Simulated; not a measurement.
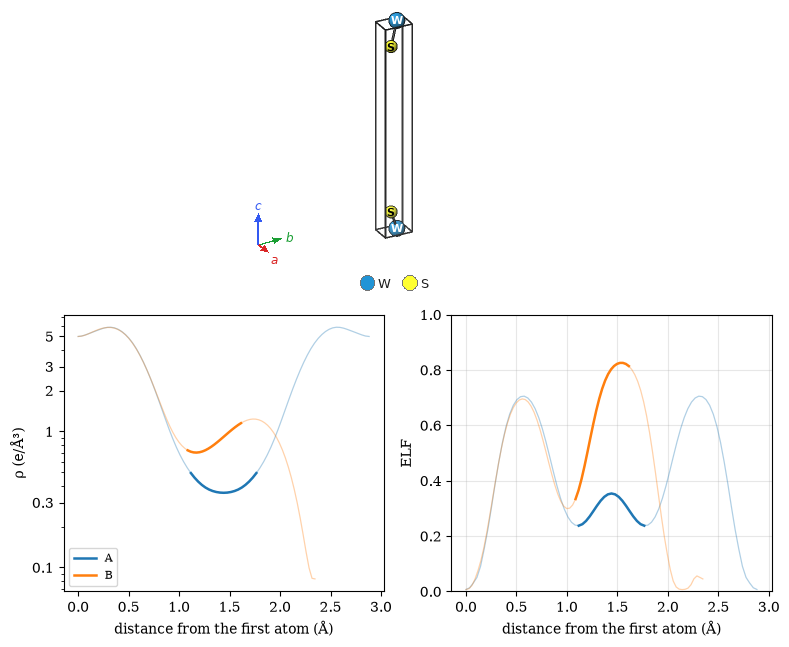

Figure 1: WS2. Valence charge density (pseudo) and ELF along straight lines between neighbouring atoms. Thin, pale parts lie inside the atomic spheres. The structure is drawn too.

Space group P-6m2; a cell that goes back to a database of computed crystals (as listed there, or changed since), not necessarily the ambient phase; computed pressure about 8 GPa in this cell; PAW files of the earlier set (soft_1).

Computed with DFT LDA+D3(BJ), scalar-relativistic, plane waves, PAW.

Core electrons are frozen (PAW), and the valence fields are smoothed inside the atomic spheres.

Question: Which curve belongs to which contact (W–S and W–W)? The first atom named is at distance zero.

Answer: Curve A: W–W (2.88 Å): ρ at the midpoint is about 0.35 e/Å³; the ELF is about 0.35 at the midpoint. Curve B: W–S (2.35 Å): ρ at the midpoint is about 0.7 e/Å³; the ELF peaks at about 0.85 in the valence shell of S, 0.8 Å from its nucleus, and is about 0.45 at the midpoint.

The LDA+D3(BJ) relaxation behind this (3 atoms in its input) needed 95 s of wall time on one thread of Arm Neoverse N1, with a peak memory of 0.39 GiB. The host was shared with other jobs. The program was a development build.
